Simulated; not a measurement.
H

The calculation's input:

```
crystal:
  lattice:
    - [-1.69153447, 1.69153447, 2.05847399]
    - [1.69153447, -1.69153447, 2.05847399]
    - [1.69153447, 1.69153447, -2.05847399]
  atoms:
    - { symbol: H, position: [0.09013771, 0.09013771, 0.0] }
    - { symbol: H, position: [0.90986229, 0.90986229, 0.0] }
hamiltonian:
  xc: { exchange: pbe, correlation: pbe, exx: { coeff: 0.5, omega: 0.2 } }
  pseudopotentials: { kind: paw }
kpoints:
  mp_grid: { grid: [6, 6, 6] }
scf:
  occupations: { method: fermi_dirac, width: 0.05 }
output:
  forces: true
  stress: true
  eigenvalues: true
  write_density: true
  write_potential: true
  elf: true
  volumetric_format: npy
```

Command:

```sh
dft run input.yaml --threads 2 --pin off --max-ram 5632MiB --backend cpu --events-out ev --progress --plain --runs-dir out
```

Below, planes, directions and counts refer to the conventional cell (a = 3.38 Å, b = 3.38 Å, c = 4.12 Å, α = 90.00°, β = 90.00°, γ = 90.00°).

Space group I4/mmm; a structure from a database of computed crystals, not necessarily the ambient phase.

The calculation used an electronic-structure code, Kohn-Sham DFT of a periodic cell, HSE06 form with a typed share of exact exchange, built-in PAW.

Predict the valence pseudo-density between the atoms.

Answer. H–H (0.74 Å): ρ at the midpoint is about 1.8 e/Å³.

Metal or insulator at this level of theory?

Answer. It is gapped, with a Kohn–Sham gap of 12.1 eV on the k-point mesh, an upper bound to the gap of this method.

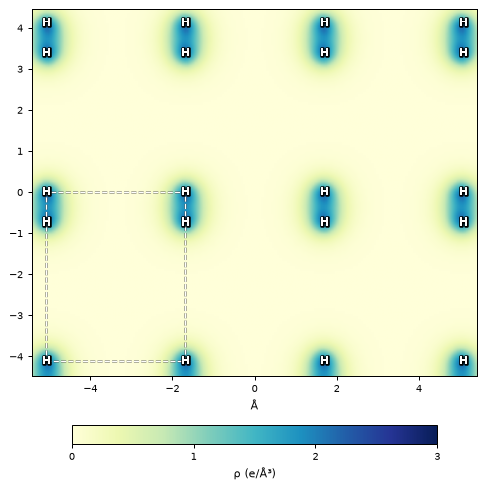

Computed valence pseudo-density on the (100) plane of the conventional cell. 

Time and hardware: a run of the calculation behind this (2 atoms in its input) took 3 s of wall time on 2 threads of Arm Neoverse V2, with a peak memory of 0.4 GiB. The host was shared, so the time is rough. The program was a development build.
